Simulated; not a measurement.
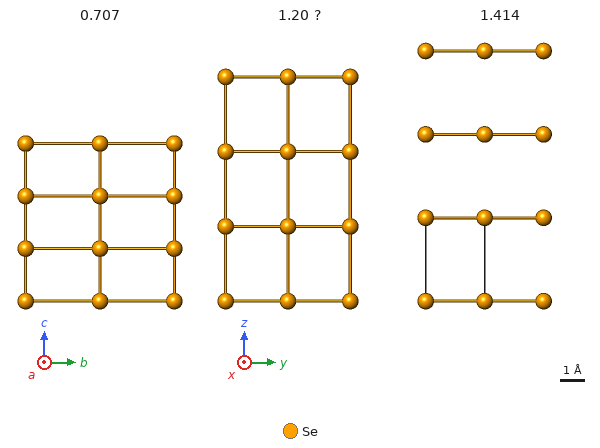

A scan of a crystal of Se (Pm-3m): the ratio of the cell's length along z to its lengths across, counted as 1 for the reference, is changed at fixed volume (a tetragonal or Bain path), with the atoms kept at their fractional coordinates. x, y and z are the Cartesian axes of the input. A ball-and-stick model of the cell of the calculation, repeated 3 × 2 × 3 with one cell outlined, seen along the a axis.

Level of theory: DFT LDA, scalar-relativistic, plane waves, PAW. Settings: plane-wave cutoff 420 eV; k-point mesh 18 × 18 × 18; occupations gaussian; smearing width 0.15 eV; no spin polarisation. Energies (free energies at the smearing named) are counted from the cell as listed in its source, which wasn't relaxed.

```
axial ratio over its reference value  energy change (meV/atom)
                               0.707                       542
                               0.780                       252
                               0.850                       102
                               0.920                        19
                               1.000                         0
                               1.200                         ?
                               1.300                        76
                               1.414                       156
```

Question: Estimate the missing energy from the other rows, and compare with the calculation.

Answer: A straight line between the two neighbours gives 51 meV/atom. A cubic through the four nearest rows (0.920, 1.000, 1.300, 1.414) gives, with Lagrange weights, (−0.2850)(19) + (0.6031)(0) + (0.9221)(76) + (−0.2402)(156) = 27 meV/atom. The calculation gives 39 meV/atom, so the cubic is 12 meV/atom too low and the straight line 12 meV/atom too high, as the curve bends upwards here.

The whole profile:

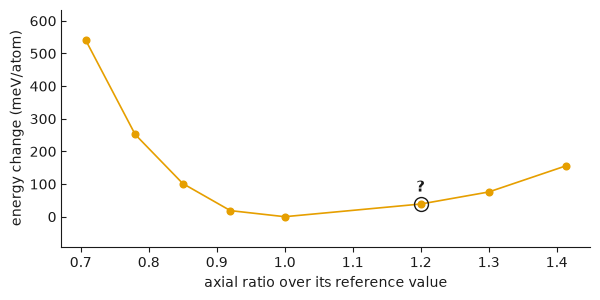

Time and hardware: 8 of the runs behind this (LDA single point) took 3 to 8 s of wall time each (median 7.8 s), on one thread (processor not recorded). The program was a development build.
